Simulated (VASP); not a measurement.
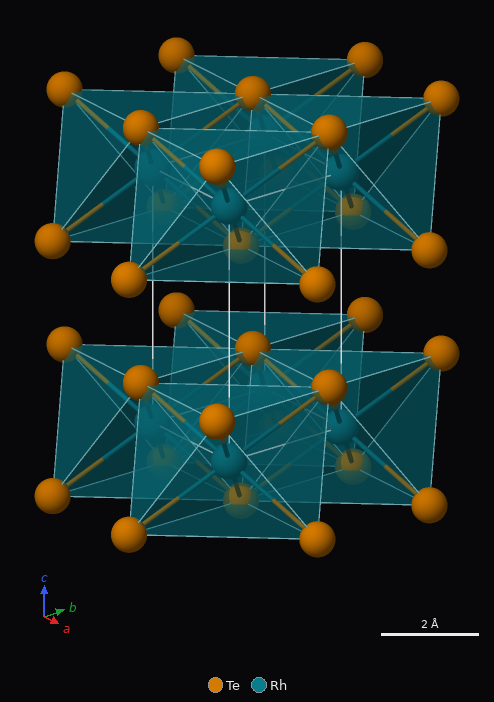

Fig. 1: The starting structure (polyhedral view of the cell of the calculation, seen slightly off an axis; polyhedra are completed across the faces of the cell).

## RhTe₂: geometry relaxation (part 1 of 3)

- system: RhTe₂ (3 atoms in the cell)
- method: Kohn-Sham DFT of a periodic cell, revPBE with D2, VASP PAW PBE potentials, recommended, no spin polarisation (VASP 6.6.1)

The structure derives from an entry of the Crystallography Open Database. It belongs to a series of runs on one base structure; here: dispersion = D2.

OSZICAR:
```
N       E                     dE             d eps       ncg     rms          rms(c)
DAV:   1     0.171863138055E+03    0.17186E+03   -0.15065E+04  1640   0.156E+03
DAV:   2    -0.684725760684E+01   -0.17871E+03   -0.17625E+03  1635   0.328E+02
DAV:   3    -0.135630328112E+02   -0.67158E+01   -0.65757E+01  1638   0.608E+01
DAV:   4    -0.136832253040E+02   -0.12019E+00   -0.11961E+00  1616   0.777E+00
DAV:   5    -0.136857148514E+02   -0.24895E-02   -0.24894E-02  1631   0.105E+00    0.113E+01
RMM:   6    -0.135318680280E+02    0.15385E+00   -0.24502E-01  1360   0.440E+00    0.633E+00
RMM:   7    -0.135237610480E+02    0.81070E-02   -0.27375E-01  1360   0.264E+00    0.142E+00
RMM:   8    -0.134980416497E+02    0.25719E-01   -0.79448E-02  1360   0.237E+00    0.414E-01
RMM:   9    -0.134970279762E+02    0.10137E-02   -0.14510E-02  1368   0.834E-01    0.161E-01
RMM:  10    -0.134972440378E+02   -0.21606E-03   -0.14643E-03  1397   0.298E-01    0.934E-02
RMM:  11    -0.134973090801E+02   -0.65042E-04   -0.27410E-04  1382   0.143E-01    0.228E-02
RMM:  12    -0.134973101910E+02   -0.11110E-05   -0.11497E-04  1388   0.736E-02    0.108E-02
RMM:  13    -0.134973130662E+02   -0.28752E-05   -0.21774E-05  1466   0.348E-02    0.576E-03
RMM:  14    -0.134973121019E+02    0.96433E-06   -0.42351E-06  1386   0.136E-02    0.167E-03
RMM:  15    -0.134973120791E+02    0.22804E-07   -0.97240E-07  1191   0.748E-03
   1 F= -.15646150E+02 E0= -.15640586E+02  d E =-.156461E+02
       N       E                     dE             d eps       ncg     rms          rms(c)
DAV:   1    -0.138230578075E+02   -0.32575E+00   -0.50217E+00  1402   0.239E+01    0.405E+00
RMM:   2    -0.137866699443E+02    0.36388E-01   -0.23576E+00  1360   0.122E+01    0.335E+00
RMM:   3    -0.135432571223E+02    0.24341E+00   -0.46425E-01  1360   0.596E+00    0.753E-01
RMM:   4    -0.135380600784E+02    0.51970E-02   -0.30924E-02  1360   0.108E+00    0.361E-01
RMM:   5    -0.135377156701E+02    0.34441E-03   -0.49009E-03  1361   0.509E-01    0.234E-01
RMM:   6    -0.135378153190E+02   -0.99649E-04   -0.91795E-04  1398   0.239E-01    0.543E-02
RMM:   7    -0.135378287570E+02   -0.13438E-04   -0.30350E-04  1422   0.133E-01    0.233E-02
RMM:   8    -0.135378353627E+02   -0.66057E-05   -0.58309E-05  1458   0.653E-02    0.154E-02
RMM:   9    -0.135378392703E+02   -0.39076E-05   -0.16091E-05  1497   0.322E-02    0.401E-03
RMM:  10    -0.135378390556E+02    0.21467E-06   -0.27330E-06  1410   0.145E-02    0.390E-03
RMM:  11    -0.135378391995E+02   -0.14383E-06   -0.56968E-07  1090   0.680E-03    0.354E-03
RMM:  12    -0.135378391340E+02    0.65444E-07   -0.13329E-07   823   0.368E-03
   2 F= -.15660900E+02 E0= -.15655750E+02  d E =-.147501E-01
       N       E                     dE             d eps       ncg     rms          rms(c)
DAV:   1    -0.135485058542E+02   -0.10667E-01   -0.26390E-01  1404   0.539E+00    0.960E-01
RMM:   2    -0.135469844842E+02    0.15214E-02   -0.13875E-01  1360   0.297E+00    0.744E-01
RMM:   3    -0.135339047939E+02    0.13080E-01   -0.25028E-02  1360   0.137E+00    0.126E-01
RMM:   4    -0.135336662096E+02    0.23858E-03   -0.28880E-03  1360   0.276E-01    0.806E-02
RMM:   5    -0.135336011607E+02    0.65049E-04   -0.21189E-04  1361   0.114E-01    0.612E-02
RMM:   6    -0.135335966140E+02    0.45467E-05   -0.50591E-05  1377   0.516E-02    0.430E-02
RMM:   7    -0.135336030473E+02   -0.64333E-05   -0.16084E-05  1387   0.296E-02    0.168E-02
RMM:   8    -0.135336024804E+02    0.56690E-06   -0.57321E-06  1384   0.183E-02    0.651E-03
RMM:   9    -0.135336024922E+02   -0.11796E-07   -0.17307E-06  1414   0.910E-03    0.384E-03
RMM:  10    -0.135336021477E+02    0.34448E-06   -0.20266E-07   842   0.370E-03    0.297E-03
RMM:  11    -0.135336019751E+02    0.17256E-06   -0.83592E-08   802   0.192E-03    0.548E-04
RMM:  12    -0.135336020126E+02   -0.37500E-07   -0.18259E-08   722   0.102E-03
   3 F= -.15662317E+02 E0= -.15657067E+02  d E =-.161673E-01
       N       E                     dE             d eps       ncg     rms          rms(c)
DAV:   1    -0.136168200183E+02   -0.83218E-01   -0.26285E+00  1386   0.154E+01    0.239E+00
RMM:   2    -0.135770767618E+02    0.39743E-01   -0.68838E-01  1360   0.693E+00    0.160E+00
RMM:   3    -0.135168830892E+02    0.60194E-01   -0.11844E-01  1360   0.294E+00    0.432E-01
RMM:   4    -0.135134023815E+02    0.34807E-02   -0.28362E-02  1360   0.978E-01    0.197E-01
RMM:   5    -0.135132993717E+02    0.10301E-03   -0.28318E-03  1362   0.383E-01    0.154E-01
RMM:   6    -0.135134236189E+02   -0.12425E-03   -0.77578E-04  1398   0.178E-01    0.826E-02
RMM:   7    -0.135133964728E+02    0.27146E-04   -0.40745E-04  1363   0.136E-01    0.451E-02
RMM:   8    -0.135133862714E+02    0.10201E-04   -0.71801E-05  1375   0.759E-02    0.130E-02
RMM:   9    -0.135133883002E+02   -0.20288E-05   -0.25264E-05  1600   0.364E-02    0.185E-02
RMM:  10    -0.135133891430E+02   -0.84282E-06   -0.26467E-06  1481   0.135E-02    0.255E-02
RMM:  11    -0.135133865708E+02    0.25722E-05   -0.19455E-06  1300   0.985E-03    0.889E-03
RMM:  12    -0.135133861147E+02    0.45605E-06   -0.46212E-07  1040   0.466E-03    0.286E-03
RMM:  13    -0.135133861456E+02   -0.30909E-07   -0.64310E-08   788   0.199E-03
   4 F= -.15679700E+02 E0= -.15675076E+02  d E =-.173827E-01
       N       E                     dE             d eps       ncg     rms          rms(c)
DAV:   1    -0.135325020480E+02   -0.19116E-01   -0.96205E-01  1392   0.940E+00    0.144E+00
RMM:   2    -0.135177050866E+02    0.14797E-01   -0.25150E-01  1360   0.420E+00    0.972E-01
RMM:   3    -0.134957453642E+02    0.21960E-01   -0.43389E-02  1360   0.178E+00    0.262E-01
RMM:   4    -0.134944976344E+02    0.12477E-02   -0.10359E-02  1360   0.595E-01    0.119E-01
RMM:   5    -0.134944712492E+02    0.26385E-04   -0.10443E-03  1362   0.231E-01    0.900E-02
RMM:   6    -0.134945189388E+02   -0.47690E-04   -0.28812E-04  1397   0.107E-01    0.488E-02
RMM:   7    -0.134945044975E+02    0.14441E-04   -0.16202E-04  1364   0.824E-02    0.289E-02
RMM:   8    -0.134945001204E+02    0.43770E-05   -0.25494E-05  1369   0.450E-02    0.878E-03
RMM:   9    -0.134945006794E+02   -0.55895E-06   -0.87782E-06  1571   0.216E-02    0.110E-02
RMM:  10    -0.134945008046E+02   -0.12519E-06   -0.10132E-06  1319   0.826E-03    0.125E-02
RMM:  11    -0.134945002015E+02    0.60310E-06   -0.46220E-07  1066   0.607E-03    0.106E-02
RMM:  12    -0.134944997678E+02    0.43365E-06   -0.17691E-07   858   0.297E-03    0.750E-03
RMM:  13    -0.134944997050E+02    0.62830E-07   -0.26699E-08   707   0.113E-03
   5 F= -.15683071E+02 E0= -.15678678E+02  d E =-.207541E-01
       N       E                     dE             d eps       ncg     rms          rms(c)
DAV:   1    -0.134929277888E+02    0.15720E-02   -0.69386E-03  1424   0.801E-01    0.120E-01
RMM:   2    -0.134928225912E+02    0.10520E-03   -0.17858E-03  1360   0.354E-01    0.829E-02
RMM:   3    -0.134926659774E+02    0.15661E-03   -0.31351E-04  1360   0.152E-01    0.220E-02
RMM:   4    -0.134926580782E+02    0.78992E-05   -0.71290E-05  1360   0.498E-02    0.102E-02
RMM:   5    -0.134926584627E+02   -0.38455E-06   -0.74941E-06  1362   0.193E-02    0.732E-03
RMM:   6    -0.134926589613E+02   -0.49853E-06   -0.20334E-06  1326   0.898E-03    0.394E-03
RMM:   7    -0.134926587902E+02    0.17102E-06   -0.82071E-07  1147   0.580E-03    0.217E-03
RMM:   8    -0.134926586587E+02    0.13154E-06   -0.15230E-07   826   0.311E-03    0.851E-04
RMM:   9    -0.134926586530E+02    0.57116E-08   -0.35724E-08   766   0.163E-03
   6 F= -.15683099E+02 E0= -.15678720E+02  d E =-.207818E-01
       N       E                     dE             d eps       ncg     rms          rms(c)
DAV:   1    -0.135188407738E+02   -0.26182E-01   -0.62000E-01  1414   0.804E+00    0.138E+00
RMM:   2    -0.135109955031E+02    0.78453E-02   -0.27880E-01  1360   0.427E+00    0.105E+00
RMM:   3    -0.134855660977E+02    0.25429E-01   -0.50713E-02  1360   0.195E+00    0.198E-01
RMM:   4    -0.134848057412E+02    0.76036E-03   -0.58922E-03  1360   0.428E-01    0.127E-01
RMM:   5    -0.134847212507E+02    0.84491E-04   -0.65368E-04  1360   0.200E-01    0.875E-02
RMM:   6    -0.134847462946E+02   -0.25044E-04   -0.15356E-04  1375   0.875E-02    0.276E-02
RMM:   7    -0.134847422488E+02    0.40458E-05   -0.46811E-05  1375   0.497E-02    0.888E-03
RMM:   8    -0.134847421419E+02    0.10695E-06   -0.11206E-05  1449   0.216E-02    0.758E-03
RMM:   9    -0.134847414287E+02    0.71315E-06   -0.16174E-06  1332   0.935E-03    0.337E-03
RMM:  10    -0.134847409814E+02    0.44731E-06   -0.47173E-07  1025   0.521E-03    0.805E-04
RMM:  11    -0.134847410591E+02   -0.77708E-07   -0.11348E-07   821   0.294E-03
   7 F= -.15685103E+02 E0= -.15680818E+02  d E =-.200410E-02
       N       E                     dE             d eps       ncg     rms          rms(c)
DAV:   1    -0.134999021315E+02   -0.15161E-01   -0.42344E-01  1413   0.665E+00    0.114E+00
RMM:   2    -0.134940864073E+02    0.58157E-02   -0.18746E-01  1360   0.350E+00    0.858E-01
RMM:   3    -0.134772807070E+02    0.16806E-01   -0.33870E-02  1360   0.160E+00    0.164E-01
RMM:   4    -0.134767611741E+02    0.51953E-03   -0.39283E-03  1360   0.353E-01    0.104E-01
RMM:   5    -0.134767132296E+02    0.47945E-04   -0.45139E-04  1360   0.165E-01    0.716E-02
RMM:   6    -0.134767292319E+02   -0.16002E-04   -0.10455E-04  1376   0.733E-02    0.216E-02
RMM:   7    -0.134767264672E+02    0.27647E-05   -0.33436E-05  1376   0.414E-02    0.818E-03
RMM:   8    -0.134767261436E+02    0.32359E-06   -0.70169E-06  1449   0.175E-02    0.654E-03
RMM:   9    -0.134767255339E+02    0.60966E-06   -0.10020E-06  1226   0.751E-03    0.273E-03
RMM:  10    -0.134767251567E+02    0.37718E-06   -0.26768E-07   917   0.395E-03    0.600E-04
RMM:  11    -0.134767252025E+02   -0.45770E-07   -0.61038E-08   789   0.220E-03
   8 F= -.15685721E+02 E0= -.15681513E+02  d E =-.262257E-02
       N       E                     dE             d eps       ncg     rms          rms(c)
DAV:   1    -0.134781797202E+02   -0.14546E-02   -0.50169E-02  1397   0.184E+00    0.262E-01
RMM:   2    -0.134774728414E+02    0.70688E-03   -0.51640E-03  1360   0.571E-01    0.163E-01
RMM:   3    -0.134770150096E+02    0.45783E-03   -0.12972E-03  1360   0.317E-01    0.637E-02
RMM:   4    -0.134769310092E+02    0.84000E-04   -0.26018E-04  1360   0.115E-01    0.309E-02
RMM:   5    -0.134769343028E+02   -0.32935E-05   -0.58649E-05  1368   0.535E-02    0.193E-02
RMM:   6    -0.134769352219E+02   -0.91918E-06   -0.94938E-06  1494   0.223E-02    0.662E-03
RMM:   7    -0.134769351679E+02    0.54084E-07   -0.21235E-06  1398   0.117E-02    0.182E-03
RMM:   8    -0.134769350278E+02    0.14004E-06   -0.48256E-07  1035   0.577E-03    0.107E-03
RMM:   9    -0.134769349748E+02    0.53073E-07   -0.67114E-08   798   0.245E-03
   9 F= -.15686649E+02 E0= -.15682476E+02  d E =-.927881E-03
       N       E                     dE             d eps       ncg     rms          rms(c)
DAV:   1    -0.134878268044E+02   -0.10892E-01   -0.45364E-01  1406   0.554E+00    0.781E-01
RMM:   2    -0.134814339630E+02    0.63928E-02   -0.46529E-02  1360   0.171E+00    0.484E-01
RMM:   3    -0.134773295487E+02    0.41044E-02   -0.11569E-02  1360   0.947E-01    0.191E-01
RMM:   4    -0.134765775873E+02    0.75196E-03   -0.23667E-03  1360   0.346E-01    0.913E-02
RMM:   5    -0.134766056041E+02   -0.28017E-04   -0.52528E-04  1367   0.160E-01    0.574E-02
RMM:   6    -0.134766141472E+02   -0.85432E-05   -0.85416E-05  1491   0.665E-02    0.198E-02
RMM:   7    -0.134766144177E+02   -0.27050E-06   -0.19085E-05  1409   0.347E-02    0.520E-03
RMM:   8    -0.134766141481E+02    0.26966E-06   -0.42600E-06  1516   0.172E-02    0.320E-03
RMM:   9    -0.134766140375E+02    0.11052E-06   -0.72910E-07  1234   0.744E-03    0.169E-03
RMM:  10    -0.134766138356E+02    0.20196E-06   -0.12109E-07   807   0.359E-03    0.939E-04
RMM:  11    -0.134766139003E+02   -0.64758E-07   -0.48582E-08   794   0.218E-03
  10 F= -.15688795E+02 E0= -.15684708E+02  d E =-.307370E-02
       N       E                     dE             d eps       ncg     rms          rms(c)
DAV:   1    -0.135165619402E+02   -0.39948E-01   -0.18351E+00  1407   0.111E+01    0.156E+00
RMM:   2    -0.134910309030E+02    0.25531E-01   -0.19182E-01  1360   0.348E+00    0.975E-01
RMM:   3    -0.134740295325E+02    0.17001E-01   -0.47097E-02  1360   0.191E+00    0.383E-01
RMM:   4    -0.134710302612E+02    0.29993E-02   -0.96708E-03  1360   0.697E-01    0.179E-01
RMM:   5    -0.134711471157E+02   -0.11685E-03   -0.21136E-03  1367   0.320E-01    0.115E-01
RMM:   6    -0.134711789509E+02   -0.31835E-04   -0.34559E-04  1471   0.132E-01    0.378E-02
RMM:   7    -0.134711810889E+02   -0.21380E-05   -0.78931E-05  1426   0.671E-02    0.910E-03
RMM:   8    -0.134711809475E+02    0.14133E-06   -0.15854E-05  1551   0.326E-02    0.599E-03
RMM:   9    -0.134711807420E+02    0.20554E-06   -0.24704E-06  1479   0.138E-02    0.221E-03
RMM:  10    -0.134711805233E+02    0.21869E-06   -0.45370E-07  1068   0.668E-03    0.628E-04
RMM:  11    -0.134711805596E+02   -0.36246E-07   -0.12940E-07   805   0.380E-03
  11 F= -.15689755E+02 E0= -.15685499E+02  d E =-.403339E-02
       N       E                     dE             d eps       ncg     rms          rms(c)
DAV:   1    -0.134774362620E+02   -0.62557E-02   -0.15941E-01  1403   0.331E+00    0.462E-01
RMM:   2    -0.134751967580E+02    0.22395E-02   -0.16514E-02  1360   0.103E+00    0.289E-01
RMM:   3    -0.134737276086E+02    0.14691E-02   -0.40369E-03  1360   0.560E-01    0.115E-01
RMM:   4    -0.134734573198E+02    0.27029E-03   -0.83654E-04  1360   0.207E-01    0.547E-02
RMM:   5    -0.134734658016E+02   -0.84818E-05   -0.18698E-04  1367   0.952E-02    0.343E-02
RMM:   6    -0.134734691491E+02   -0.33475E-05   -0.30528E-05  1495   0.397E-02    0.115E-02
RMM:   7    -0.134734696465E+02   -0.49739E-06   -0.68976E-06  1408   0.208E-02    0.347E-03
RMM:   8    -0.134734700589E+02   -0.41235E-06   -0.15286E-06  1418   0.102E-02    0.177E-03
RMM:   9    -0.134734701689E+02   -0.10998E-06   -0.22227E-07   841   0.447E-03    0.794E-04
RMM:  10    -0.134734702698E+02   -0.10099E-06   -0.68683E-08   798   0.253E-03    0.202E-04
RMM:  11    -0.134734702688E+02    0.10023E-08   -0.20744E-08   723   0.141E-03
  12 F= -.15689951E+02 E0= -.15685804E+02  d E =-.422945E-02
       N       E                     dE             d eps       ncg     rms          rms(c)
DAV:   1    -0.134723224195E+02    0.11479E-02   -0.36656E-03  1386   0.482E-01    0.579E-02
RMM:   2    -0.134722945561E+02    0.27863E-04   -0.45314E-04  1360   0.181E-01    0.403E-02
RMM:   3    -0.134722640461E+02    0.30510E-04   -0.73874E-05  1360   0.753E-02    0.146E-02
RMM:   4    -0.134722617026E+02    0.23435E-05   -0.19054E-05  1360   0.284E-02    0.731E-03
RMM:   5    -0.134722620382E+02   -0.33560E-06   -0.27448E-06  1379   0.120E-02    0.430E-03
RMM:   6    -0.134722620701E+02   -0.31911E-07   -0.73958E-07  1152   0.567E-03
  13 F= -.15690238E+02 E0= -.15686108E+02  d E =-.287606E-03
       N       E                     dE             d eps       ncg     rms          rms(c)
DAV:   1    -0.134688661684E+02    0.33959E-02   -0.33034E-02  1381   0.145E+00    0.174E-01
RMM:   2    -0.134686260744E+02    0.24009E-03   -0.40774E-03  1360   0.543E-01    0.121E-01
RMM:   3    -0.134683470687E+02    0.27901E-03   -0.66593E-04  1360   0.226E-01    0.440E-02
RMM:   4    -0.134683264340E+02    0.20635E-04   -0.17232E-04  1360   0.852E-02    0.221E-02
RMM:   5    -0.134683285637E+02   -0.21297E-05   -0.24949E-05  1386   0.362E-02    0.130E-02
RMM:   6    -0.134683290875E+02   -0.52378E-06   -0.67673E-06  1420   0.171E-02    0.668E-03
RMM:   7    -0.134683288790E+02    0.20846E-06   -0.11199E-06  1234   0.818E-03    0.180E-03
RMM:   8    -0.134683287748E+02    0.10422E-06   -0.28203E-07   898   0.401E-03    0.112E-03
RMM:   9    -0.134683286596E+02    0.11521E-06   -0.61993E-08   788   0.225E-03    0.976E-04
RMM:  10    -0.134683287262E+02   -0.66651E-07   -0.32309E-08   781   0.164E-03
  14 F= -.15690817E+02 E0= -.15686727E+02  d E =-.865749E-03
       N       E                     dE             d eps       ncg     rms          rms(c)
DAV:   1    -0.134612163821E+02    0.71123E-02   -0.13225E-01  1380   0.289E+00    0.347E-01
RMM:   2    -0.134602792169E+02    0.93717E-03   -0.16241E-02  1360   0.108E+00    0.241E-01
RMM:   3    -0.134591618036E+02    0.11174E-02   -0.26515E-03  1360   0.451E-01    0.885E-02
RMM:   4    -0.134590802335E+02    0.81570E-04   -0.68872E-04  1360   0.170E-01    0.448E-02
RMM:   5    -0.134590878961E+02   -0.76626E-05   -0.99502E-05  1387   0.720E-02    0.260E-02
RMM:   6    -0.134590902286E+02   -0.23325E-05   -0.27231E-05  1421   0.341E-02    0.134E-02
RMM:   7    -0.134590900804E+02    0.14817E-06   -0.45148E-06  1466   0.163E-02    0.365E-03
RMM:   8    -0.134590899000E+02    0.18042E-06   -0.11341E-06  1213   0.790E-03    0.234E-03
RMM:   9    -0.134590896379E+02    0.26210E-06   -0.21646E-07   867   0.415E-03    0.209E-03
RMM:  10    -0.134590898018E+02   -0.16390E-06   -0.11324E-07   797   0.298E-03    0.127E-03
RMM:  11    -0.134590898131E+02   -0.11361E-07   -0.26180E-08   707   0.144E-03
  15 F= -.15690695E+02 E0= -.15686645E+02  d E =-.743929E-03
       N       E                     dE             d eps       ncg     rms          rms(c)
DAV:   1    -0.134654834544E+02   -0.63937E-02   -0.45539E-02  1367   0.170E+00    0.204E-01
RMM:   2    -0.134651695851E+02    0.31387E-03   -0.56179E-03  1360   0.638E-01    0.143E-01
RMM:   3    -0.134647777364E+02    0.39185E-03   -0.91985E-04  1360   0.266E-01    0.520E-02
RMM:   4    -0.134647496067E+02    0.28130E-04   -0.23467E-04  1360   0.996E-02    0.260E-02
RMM:   5    -0.134647512863E+02   -0.16797E-05   -0.34030E-05  1385   0.422E-02    0.151E-02
RMM:   6    -0.134647523156E+02   -0.10293E-05   -0.92467E-06  1421   0.199E-02    0.761E-03
RMM:   7    -0.134647528739E+02   -0.55822E-06   -0.14704E-06  1288   0.944E-03    0.214E-03
RMM:   8    -0.134647530282E+02   -0.15433E-06   -0.39192E-07   977   0.464E-03    0.134E-03
RMM:   9    -0.134647531885E+02   -0.16027E-06   -0.80452E-08   791   0.257E-03    0.131E-03
RMM:  10    -0.134647530916E+02    0.96888E-07   -0.44134E-08   782   0.190E-03
  16 F= -.15690996E+02 E0= -.15686930E+02  d E =-.104543E-02
       N       E                     dE             d eps       ncg     rms          rms(c)
DAV:   1    -0.134638545619E+02    0.89863E-03   -0.10791E-01  1400   0.359E+00    0.618E-01
RMM:   2    -0.134621948908E+02    0.16597E-02   -0.55026E-02  1360   0.189E+00    0.443E-01
RMM:   3    -0.134574262686E+02    0.47686E-02   -0.90440E-03  1360   0.825E-01    0.761E-02
RMM:   4    -0.134573289378E+02    0.97331E-04   -0.13702E-03  1360   0.183E-01    0.500E-02
RMM:   5    -0.134573091605E+02    0.19777E-04   -0.95778E-05  1364   0.683E-02    0.431E-02
RMM:   6    -0.134573046146E+02    0.45459E-05   -0.18143E-05  1385   0.282E-02    0.389E-02
RMM:   7    -0.134573063458E+02   -0.17312E-05   -0.24244E-05  1391   0.317E-02    0.229E-02
RMM:   8    -0.134573038821E+02    0.24637E-05   -0.96364E-06  1361   0.258E-02    0.160E-02
RMM:   9    -0.134573045571E+02   -0.67501E-06   -0.36246E-06  1360   0.124E-02    0.407E-03
RMM:  10    -0.134573045721E+02   -0.15073E-07   -0.51550E-07  1138   0.664E-03
  17 F= -.15691063E+02 E0= -.15687032E+02  d E =-.668691E-04
       N       E                     dE             d eps       ncg     rms          rms(c)
DAV:   1    -0.134609673496E+02   -0.36628E-02   -0.14448E-02  1420   0.131E+00    0.225E-01
RMM:   2    -0.134607486776E+02    0.21867E-03   -0.72537E-03  1360   0.688E-01    0.163E-01
RMM:   3    -0.134601054031E+02    0.64327E-03   -0.12091E-03  1360   0.302E-01    0.287E-02
RMM:   4    -0.134600882001E+02    0.17203E-04   -0.17536E-04  1360   0.668E-02    0.177E-02
RMM:   5    -0.134600856922E+02    0.25079E-05   -0.12710E-05  1365   0.246E-02    0.153E-02
RMM:   6    -0.134600850190E+02    0.67317E-06   -0.24775E-06  1369   0.103E-02    0.130E-02
RMM:   7    -0.134600849049E+02    0.11405E-06   -0.32742E-06  1392   0.103E-02    0.725E-03
RMM:   8    -0.134600844075E+02    0.49743E-06   -0.85597E-07  1240   0.700E-03    0.308E-03
RMM:   9    -0.134600843488E+02    0.58685E-07   -0.29166E-07   925   0.321E-03
  18 F= -.15691098E+02 E0= -.15687055E+02  d E =-.102183E-03
```

Time and hardware: the revPBE+D2 cell relaxation behind this (3 atoms in its input) took 15 min of wall time on one MPI rank of AMD EPYC 7R13 (Zen 3). Command: `mpirun -np 1 vasp_std > vasp.out`. The host was shared with other jobs, which can slow a run.
